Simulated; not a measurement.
## AlCu: 5 runs along one coordinate

System: AlCu (P4mm, 2 atoms in the cell).
Method: DFT PBEsol, scalar-relativistic, plane waves, PAW, PAW set soft_1, no spin polarisation.

The 5 runs differ only in the geometry, by an even scaling of the cell at fixed fractional positions. The structure derives from a Materials Project entry.

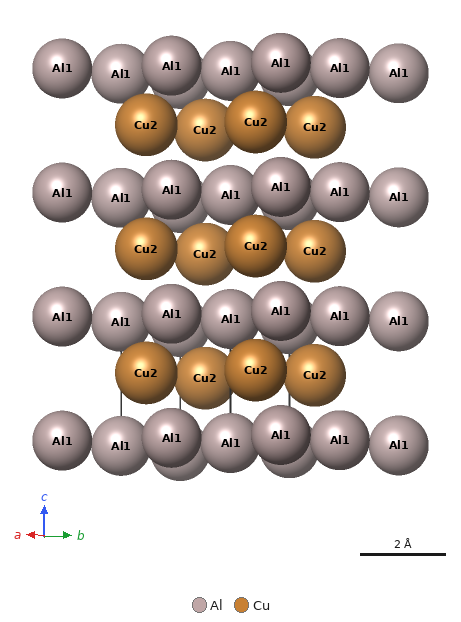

Figure 1. The structure of run 3 (spheres-only view of the cell of the calculation, set on other vectors, repeated 2 × 2 × 3, seen at an oblique angle; atoms are numbered from 1 in the order of the input).

**Input of run 3**
```yaml
crystal:
  lattice:
    - [2.9559960808, 0.0, 0.0]
    - [0.0, 2.9559960808, 0.0]
    - [0.0, 0.0, 2.9559960808]
  atoms:
    - { symbol: Al, position: [-0.0389039758, 0.0, 0.0] }
    - { symbol: Cu, position: [0.5165185711, 0.5, 0.5] }
basis:
  ecutwfc: 520.0
kpoints:
  mp_grid: { grid: [16, 16, 16] }
hamiltonian:
  xc: pbesol
  pseudopotentials: { kind: paw, paw: { folder: soft_1 } }
scf:
  occupations: { method: gaussian, width: 0.15 }
output:
  forces: true
  stress: true
  eigenvalues: true
```

Command:
```bash
dft run input.yaml --threads 1 --pin off --max-ram 2048MiB --backend cpu --events-out ev --progress --plain --runs-dir out
```

Lattice vectors (Å) and fractional positions of run 3:
```
   2.955996    0.000000    0.000000
   0.000000    2.955996    0.000000
   0.000000    0.000000    2.955996
Al -0.038904  0.000000  0.000000
Cu  0.516519  0.500000  0.500000
```

Run 2 differs from it as follows:
```diff
-    - [2.9559960808, 0.0, 0.0]
-    - [0.0, 2.9559960808, 0.0]
-    - [0.0, 0.0, 2.9559960808]
+    - [2.9314613133, 0.0, 0.0]
+    - [0.0, 2.9314613133, 0.0]
+    - [0.0, 0.0, 2.9314613133]
```

**Results, with one run withheld**

| run | volume per atom (Å³) | free energy per atom, from the lowest run given (meV) | pressure (GPa) |
| --- | --- | --- | --- |
| 1 | 11.970 | 40.98 | 13.30 |
| 2 | 12.596 | ? | ? |
| 3 | 12.915 | 0.00 | 1.41 |
| 4 | 13.239 | 0.34 | −1.67 |
| 5 | 13.573 | 6.76 | −4.43 |

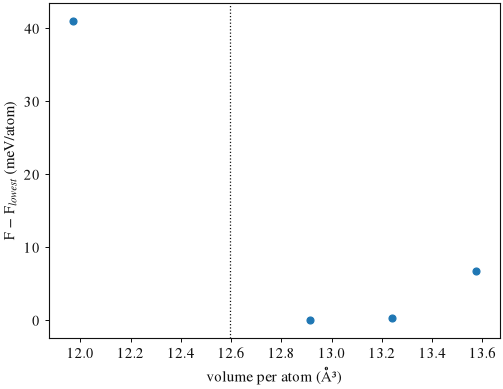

Figure 2. Free energy per atom of the runs given; the dotted line marks run 2.

What should run 2 give?

A quadratic polynomial in V^(−2/3) (the Birch–Murnaghan form), fitted to the 4 runs given, misses them by at most 0.04 meV per atom. With x = V^(−2/3) − 0.18180 Å⁻², it reads F = 0.16619 + 1067.8 x + 3.5666e+05 x² (meV per atom). At run 2 it gives 6.32 meV per atom, and the run itself gives 6.20. The slope of the fit gives a pressure −dF/dV of 4.93 GPa there, and the run prints 4.90 GPa. The fit has its minimum at 13.062 Å³ per atom, where V d²F/dV² gives 126 GPa. Cell shape and fractional positions are held, so this is the stiffness under even scaling; the relaxed bulk modulus wasn't computed.

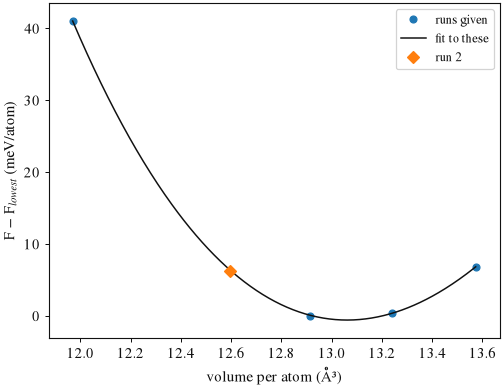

Figure 3. The fit and the withheld run.

**Output, shortened to warnings, some set-up lines, iterations and results (run 2)**
```
Warning: [file] the record states the generating functional pbe (its physics header spells it `PBE`), which answers neither for hamiltonian.xc's functional nor for the pbesol family's — results may be inconsistent (PPs are generated against a specific XC)
Warning: [file] the record states the generating functional pbe (its physics header spells it `PBE`), which answers neither for hamiltonian.xc's functional nor for the pbesol family's — results may be inconsistent (PPs are generated against a specific XC)
Basis set: ecut = 520 eV, 691 PW (Γ), exchange–correlation on 48×48×48 points (8 copies of the dense FFT grid, shifted against one another)
Symmetry: 8 space group operations
k-points: 405 of 4096 (time reversal used)
Initial density: superposition of atomic densities (chi_scale 0.1, normalization cell, long waves kept (reshape's long-wave potential 0.00 eV rms))
[...]
SCF iter   1: F=—  HF=-7116.251464 eV  |F-HF|=—  |Δ(HF+E_count)|=         —  Δρ=3.46e-1  dr2=2.03e1  ethr=3.10e-3  ⟨swp⟩=4.1  Hψ=27050  notcnv=0
SCF iter   2: F=—  HF=-7114.384845 eV  |F-HF|=—  |Δ(HF+E_count)|=    1.87e0  Δρ=1.65e-1  dr2=5.24e0  ethr=3.10e-3  ⟨swp⟩=2.8  Hψ=14954  notcnv=0  defer=18
SCF iter   3: F=—  HF=-7113.670784 eV  |F-HF|=—  |Δ(HF+E_count)|=   7.14e-1  Δρ=5.47e-2  dr2=5.40e-1  ethr=3.10e-3  ⟨swp⟩=2.8  Hψ=12633  notcnv=0  defer=18
SCF iter   4: F=—  HF=-7113.581224 eV  |F-HF|=—  |Δ(HF+E_count)|=   8.96e-2  Δρ=1.08e-2  dr2=2.68e-2  ethr=2.46e-3  ⟨swp⟩=2.2  Hψ=10339  notcnv=0  defer=19
SCF iter   5: F=—  HF=-7113.578736 eV  |F-HF|=—  |Δ(HF+E_count)|=   2.49e-3  Δρ=4.95e-3  dr2=4.60e-3  ethr=1.22e-4  ⟨swp⟩=2.1  Hψ=9353  notcnv=0  defer=19
SCF iter   6: F=—  HF=-7113.578003 eV  |F-HF|=—  |Δ(HF+E_count)|=   7.33e-4  Δρ=1.95e-3  dr2=7.11e-4  ethr=2.09e-5  ⟨swp⟩=1.0  Hψ=7946  notcnv=0  defer=19
SCF iter   7: F=—  HF=-7113.577882 eV  |F-HF|=—  |Δ(HF+E_count)|=   1.22e-4  Δρ=5.61e-4  dr2=5.50e-5  ethr=3.23e-6  ⟨swp⟩=1.2  Hψ=6334  notcnv=0  defer=19
SCF iter   8: F=—  HF=-7113.577876 eV  |F-HF|=—  |Δ(HF+E_count)|=   6.16e-6  Δρ=1.87e-5  dr2=4.67e-8  ethr=4.55e-10  ⟨swp⟩=4.8  Hψ=33358  notcnv=0
SCF iter   9: F=-7113.577876 eV  HF=-7113.577876 eV  |F-HF|=1.25e-9  |Δ(HF+E_count)|=   1.25e-8  Δρ=3.14e-6  dr2=1.57e-9  ethr=2.12e-10  ⟨swp⟩=2.0  Hψ=19600  notcnv=0
SCF 1 converged in 9 iterations: F = -7113.577876 eV  dr2 = 1.57e-9
SCF converged after 9 iterations
Free energy (F): -7113.577876 eV
Harris-Foulkes:  -7113.577876 eV  (|F-HF|=1.25e-9)
Internal energy: -7113.571540 eV  (E = F + TS)
E sigma→0 (E₀):  -7113.574708 eV
Entropy (-TS):   -0.006336 eV (-3.168 meV/atom)
Fermi energy:    13.910676 eV
--- Per-component energies (eV) ---
  E_band       = -419.242153
  E_kinetic    = 288.807189
  E_local      = -5570.240778  (includes V_loc(G=0)·N_el)
  E_nonlocal   = 897.614340
  E_hartree    = 2412.722570
  E_xc         = -108.216537
  E_vxc        = -121.176910  (∫ρ·V_xc dr)
  E_paw        = -2233.370828  (= ΣΔE_a)
  E_vpaw       = -739.695318  (= ΣTr[D̂ρ^β])
  E_aug_tail   = 0.000352  (compensation charges beyond the density's cutoff)
  E_ewald      = -2801.113190
  E_core_change = 0.225342  (= ΣΔE_core)
  E_smearing   = -0.006336  (= −TS)
  E_closure    = 0.000000  (closes the sum)
  Σ components = -7113.577876   (vs F -7113.577876, Δ=0.00e0)
--- Forces (eV/Å), atoms counted from 1 ---
  atom   1  Al     0.80649885     0.00000000     0.00000000
  atom   2  Cu    -0.80650398    -0.00000000     0.00000000
  max |Σ_I F_I| component: 5.13e-6 eV/Å
--- Stress (GPa, compression-positive) ---
        4.009625      -0.000000       0.000000
       -0.000000       5.340474       0.000000
        0.000000       0.000000       5.340474
  P = ⅓ Tr σ = 4.8969 GPa (48.969 kbar)
```

The program warns: the PAW datasets were made with another functional.

Time and hardware: 5 timed runs behind this (PBEsol single point; inputs of 2 atoms) took 37 to 43 s of wall time each (median 42 s), on one thread of Arm Neoverse N1. The hosts were shared, so the times are rough. The program was a development build.
